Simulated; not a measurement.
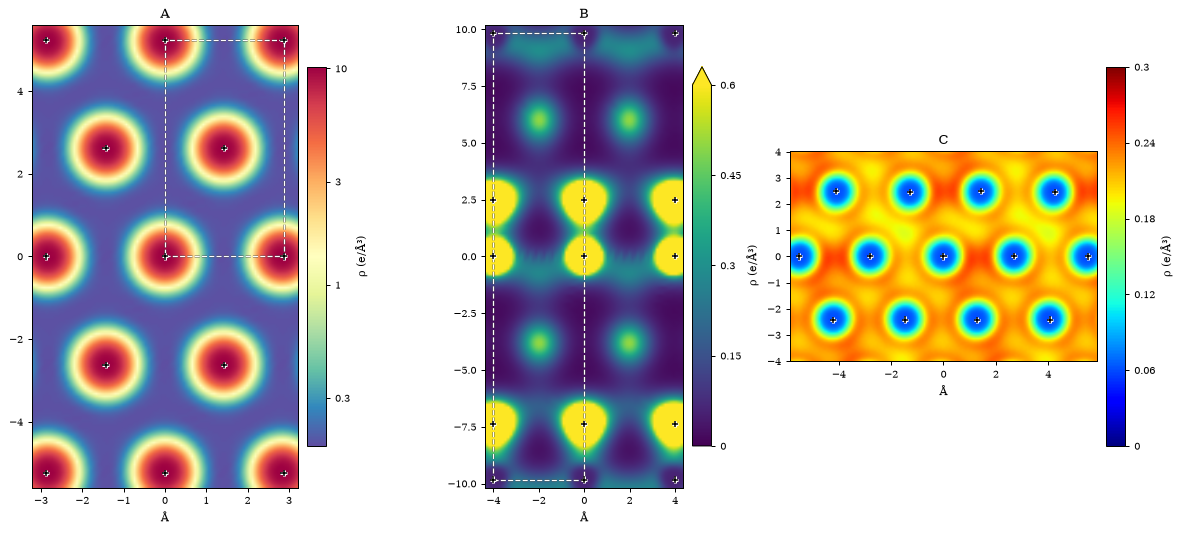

The valence pseudo-density of 3 systems, each on a plane through atoms (crosses mark nuclei in the plane).

All numbers below come from DFT r2SCAN, scalar-relativistic, plane waves, PAW.

System 1: Al (amorphous cell), the (101̄) plane of the calculation cell. Computed without spin polarisation.

```
Al
1.0
     6.11824   -0.59965   -0.72811
    -0.52906    5.49715    0.01077
    -0.69267   -0.05016    5.72750
Al
11
Cartesian
  4.3700 3.6793 4.7231
  4.7401 3.7127 1.7616
  2.5431 4.8035 3.0203
  4.6704 0.8775 4.7050
  0.9449 3.2344 1.3263
  3.1535 2.0767 0.1550
  0.8748 0.3955 4.2769
  5.0866 0.9313 1.8058
  0.5264 3.1802 4.2317
  1.2390 0.4333 1.3201
  2.8049 2.0562 3.0196
```

System 2: AlGaAs$_{2}$, the (100) plane of the conventional cell. Space group R3m; a structure from a database of computed crystals, not necessarily the ambient phase.

```cif
data_structure
_symmetry_space_group_name_H-M 'P 1'
_symmetry_Int_Tables_number 1
_cell_length_a 4.0118
_cell_length_b 4.0118
_cell_length_c 19.6508
_cell_angle_alpha 90.000
_cell_angle_beta 90.000
_cell_angle_gamma 120.000
_cell_volume 273.90
loop_
_atom_site_label
_atom_site_type_symbol
_atom_site_fract_x
_atom_site_fract_y
_atom_site_fract_z
_atom_site_occupancy
Al1 Al 0.66667 0.33333 0.33303 1
Al2 Al 0.33333 0.66667 0.66637 1
Al3 Al 0.00000 0.00000 0.99970 1
Ga1 Ga 0.33333 0.66667 0.16688 1
Ga2 Ga 0.00000 0.00000 0.50021 1
Ga3 Ga 0.66667 0.33333 0.83354 1
As1 As 0.00000 0.00000 0.12486 1
As2 As 0.66667 0.33333 0.45820 1
As3 As 0.33333 0.66667 0.79153 1
As4 As 0.33333 0.66667 0.29190 1
As5 As 0.00000 0.00000 0.62523 1
As6 As 0.66667 0.33333 0.95856 1
```

System 3: Ti, the (101̄) plane of the conventional cell. Space group I4/mmm; changed on purpose from its base cell (strain +0.000 along x and y, +0.080 along z, atoms carried along); computed pressure about −4 GPa in this cell; computed without spin polarisation.

```yaml
crystal:
  lattice:
    - [2.03000, -2.03000, 0.00000]
    - [2.03000, 2.03000, 0.00000]
    - [0.00000, 0.00000, 4.38480]
  atoms:
    - { symbol: Ti, position: [0.00000, 0.00000, 0.00000] }
    - { symbol: Ti, position: [0.50000, 0.50000, 0.50000] }
```

Match each panel to its system.

Panel A is system 3, Ti: the plane holds Ti. Ti–Ti (2.87 Å): the density is about 0.18 e/Å³ at the midpoint. Panel B is system 2, AlGaAs$_{2}$: the plane holds Al, Ga and As. Al–As (2.46 Å): ρ at the midpoint is about 0.49 e/Å³. Panel C is system 1, Al: the plane holds Al. Al–Al (2.71 Å): ρ is about 0.25 e/Å³ halfway.

Wall times: r2SCAN single point (2 runs), 29 s to 1.9 min each on 1 to 2 threads of Intel Xeon at 2.5 GHz (Skylake/Cascade Lake); r2SCAN cell relaxation (4 atoms), 2.3 min on one thread of Intel Xeon 6975P-C (Granite Rapids). Launch command of the longest: `dft run input.yaml --threads 1 --pin off --max-ram 2560MiB --backend cpu --events-out ev --progress --plain --runs-dir out`. This isn't a like-for-like benchmark. The hosts were shared, so the times are rough. The program was a development build.
